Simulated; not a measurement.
Cell and atoms:

```yaml
crystal:
  lattice:
    - [3.62497, 0.00000, 0.00000]
    - [0.00000, 4.82935, 0.00000]
    - [0.00000, 0.00000, 5.36494]
  atoms:
    - { symbol: Li, position: [0.50000, 0.00000, 0.73816] }
    - { symbol: Li, position: [0.50000, 0.00000, 0.26184] }
    - { symbol: C, position: [0.50000, 0.36976, 0.50000] }
    - { symbol: C, position: [0.50000, 0.63024, 0.50000] }
    - { symbol: Li, position: [0.00000, 0.50000, 0.23816] }
    - { symbol: Li, position: [0.00000, 0.50000, 0.76184] }
    - { symbol: C, position: [0.00000, 0.86976, 0.00000] }
    - { symbol: C, position: [0.00000, 0.13024, 0.00000] }
```

### Give a crystallographic description of this input.

Its composition is LiC. The structure has Immm (No. 71) symmetry and a body-centred orthorhombic lattice. Cell content 4 Li, 4 C; Z = 4. The coordination shell of Li holds six C at 2.20 to 2.38 Å. The coordination shell of C holds six Li and one C (2.20 to 2.38 Å to Li, 1.26 Å to C). The bonds build a three-dimensional framework.

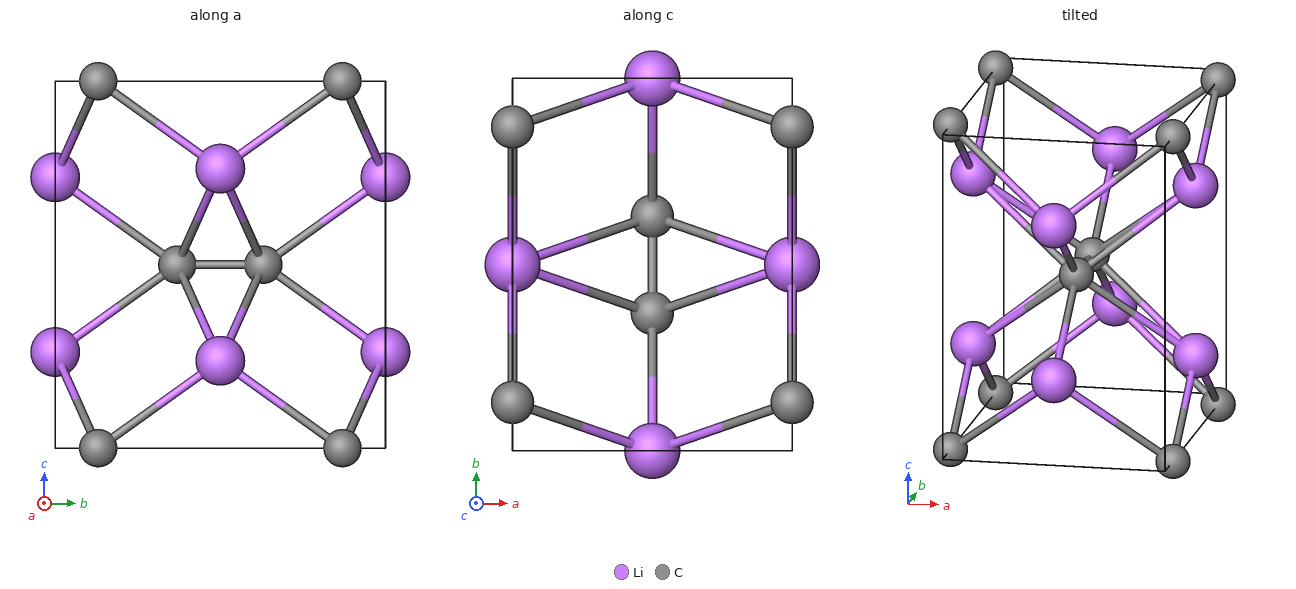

Ball-and-stick drawing of the structure, looking along the a axis, along the c axis and slightly off an axis. Lines trace the edges of the conventional unit cell. Colours: lithium purple, carbon grey.

The cell started as a structure listed in the Materials Project. The geometry comes from a coarse first relaxation with DFT PBE, scalar-relativistic, plane waves, PAW.

The PBE cell relaxation behind this (4 atoms in its input) took 6.4 s of wall time on one thread of Intel Xeon Platinum 8259CL (Skylake/Cascade Lake). Launch command: `dft run input.yaml --threads 1 --pin off --max-ram 2048MiB --backend cpu --events-out ev --progress --plain --runs-dir out`. The host was shared with other jobs. The program was a development build.
